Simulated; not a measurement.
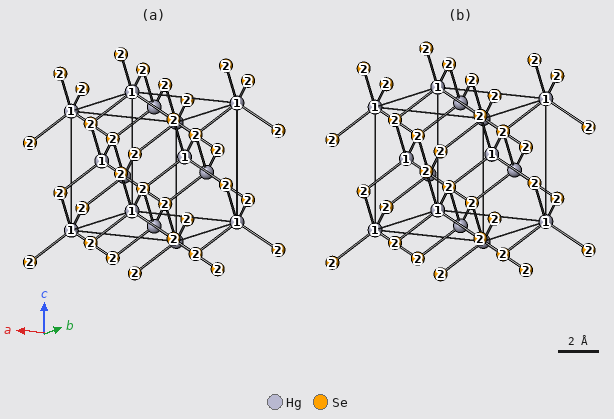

The structure of a crystal of HgSe (set up in F-43m) before (left) and after (right) a relaxation, at one scale.

A ball-and-stick model of the conventional cell (4 times the calculation's cell), seen from a free direction. Lengths and directions refer to the drawn axes.

Method: DFT PBE, scalar-relativistic, plane waves, PAW.

The input:
```yaml
crystal:
  lattice:
    - [0.0, 3.0359996146, 3.0359996146]
    - [3.0359996146, 0.0, 3.0359996146]
    - [3.0359996146, 3.0359996146, 0.0]
  atoms:
    - { symbol: Hg, position: [0.0, 0.0, 0.0] }
    - { symbol: Se, position: [0.75, 0.75, 0.75] }
basis:
  ecutwfc: 420
kpoints:
  mp_grid: { grid: [12, 12, 12] }
hamiltonian:
  xc: pbe
scf:
  occupations: { method: gaussian, width: 0.1 }
output:
  forces: true
  stress: true
  eigenvalues: true
relax:
  adjacent_minimum: "off"
  f_tol: 0.005
  max_steps: 80
  cell: { stress_tol: 0.05 }
```

Command:
```bash
dft run input.yaml --threads 2 --pin off --max-ram 5632MiB --backend cpu --events-out ev --progress --plain --runs-dir out
```

What changed between the two?

The atoms keep their places relative to the cell (all moves are under 0.005 Å). The drawn cell changes as follows: a = b = c 6.072 → 6.260 Å (+3.1 %); the volume changes by +9.6 %. Some distances before and after: Hg1–Se2 2.629 → 2.711 Å. The space group stays F-43m (No. 216). Over 3 accepted moves (4 points after the start) the energy falls by 37.4 meV per atom. All forces vanish by symmetry, so only the cell relaxes. Pressure: 4.90 GPa at the start and −0.01 GPa at the end. At 1 point the geometry stayed and the basis and grid were re-selected for the new cell (energy shift of 0.4 meV per atom at most each time).

Cost: the PBE cell relaxation behind this (2 atoms in its input) took 17 s of wall time on 2 threads of Arm Neoverse V2, with a peak memory of 0.42 GiB. The host was shared, so the time is rough. The program was a development build.
